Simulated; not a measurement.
Si2W3

```cif
data_structure
_symmetry_space_group_name_H-M 'P 1'
_symmetry_Int_Tables_number 1
_cell_length_a 6.5824
_cell_length_b 6.5824
_cell_length_c 3.2749
_cell_angle_alpha 90.000
_cell_angle_beta 90.000
_cell_angle_gamma 90.000
_cell_volume 141.90
loop_
_atom_site_label
_atom_site_type_symbol
_atom_site_fract_x
_atom_site_fract_y
_atom_site_fract_z
_atom_site_occupancy
Si1 Si 0.13408 0.63408 0.00000 1
Si2 Si 0.86592 0.36592 0.00000 1
Si3 Si 0.63408 0.86592 0.00000 1
Si4 Si 0.36592 0.13408 0.00000 1
W1 W 0.50000 0.50000 0.00000 1
W2 W 0.00000 0.00000 0.00000 1
W3 W 0.65986 0.15986 0.50000 1
W4 W 0.34014 0.84014 0.50000 1
W5 W 0.15986 0.34014 0.50000 1
W6 W 0.84014 0.65986 0.50000 1
```

Space group P4/mbm; a cell that goes back to a database of computed crystals (as listed there, or changed since), not necessarily the ambient phase.

Method: DFT PBEsol, scalar-relativistic, plane waves, PAW.

The density is the valence pseudo-density of a PAW calculation; it isn't the true density close to the nuclei.

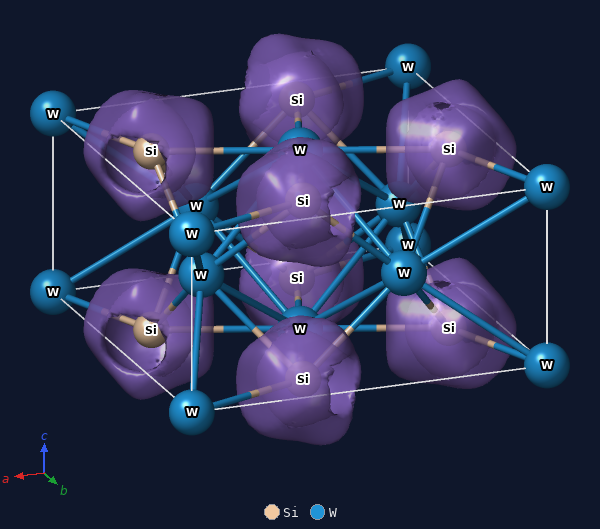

Figure 1. Isosurface of the electron localisation function at 0.6 (purple), seen at an oblique angle. Only the valence region is drawn (cores and ρ < 0.01 e/Å³ removed). Sticks mark near contacts.

Describe the localisation domains.

Answer. The ELF exceeds this value in four regions wrapped around Si (the valence shell of each), counted in one cell of 10 atoms. Regions shared between cells count once.


Si–Si (2.50 Å): the ELF reaches about 0.50 near the midpoint. Si–W (2.52 Å): the ELF peaks at about 0.65 in the valence shell of Si, 0.9 Å from its nucleus, and is about 0.40 at the midpoint.

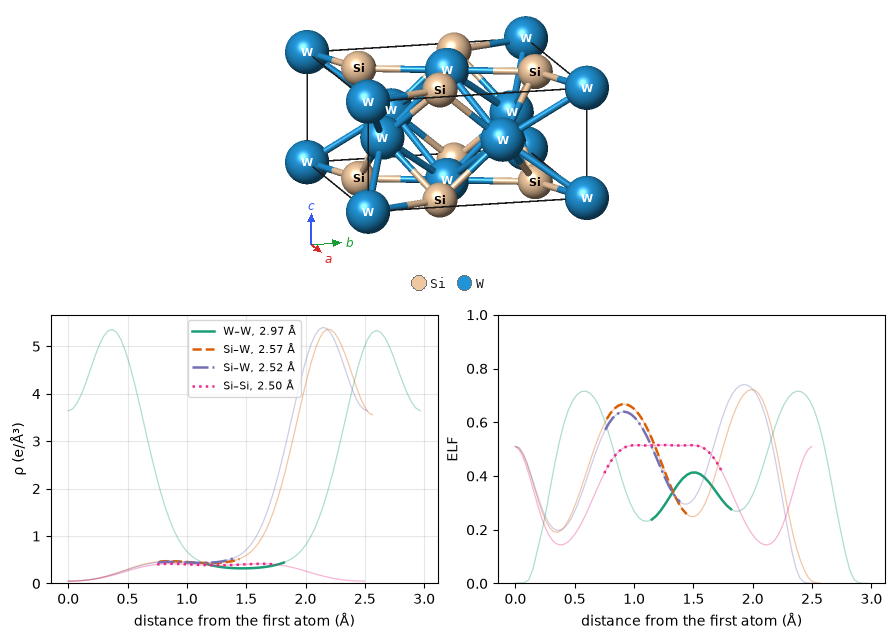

Figure 2. Valence pseudo-density and ELF along straight lines between neighbouring atoms. Thin, pale parts lie inside the atomic spheres. The structure is drawn too.

What can be read from the curves?

Answer. W–W (2.97 Å): the density is about 0.32 e/Å³ at the midpoint; the ELF is about 0.40 at the midpoint.
Si–W (2.57 Å): ρ is about 0.44 e/Å³ halfway; the ELF peaks at about 0.65 in the valence shell of Si, 0.9 Å from its nucleus, and is about 0.40 at the midpoint.
Si–W (2.52 Å): ρ at the midpoint is about 0.45 e/Å³; the ELF peaks at about 0.65 in the valence shell of Si, 0.9 Å from its nucleus, and is about 0.40 at the midpoint.
Si–Si (2.50 Å): ρ at the midpoint is about 0.38 e/Å³; the ELF reaches about 0.50 near the midpoint.

Metal or insulator at this level of theory?

Answer. It is gapless in this calculation (a metal or semimetal).

Time and hardware: a run of the PBEsol single point behind this (10 atoms in its input) needed 49 s of wall time on 2 threads of AMD EPYC (Zen 3), with a peak memory of 0.71 GiB. Command: `dft run input.yaml --threads 2 --pin off --max-ram 5120MiB --backend cpu --events-out ev --progress --plain --runs-dir out`. The host was shared with other jobs. The program was a development build.
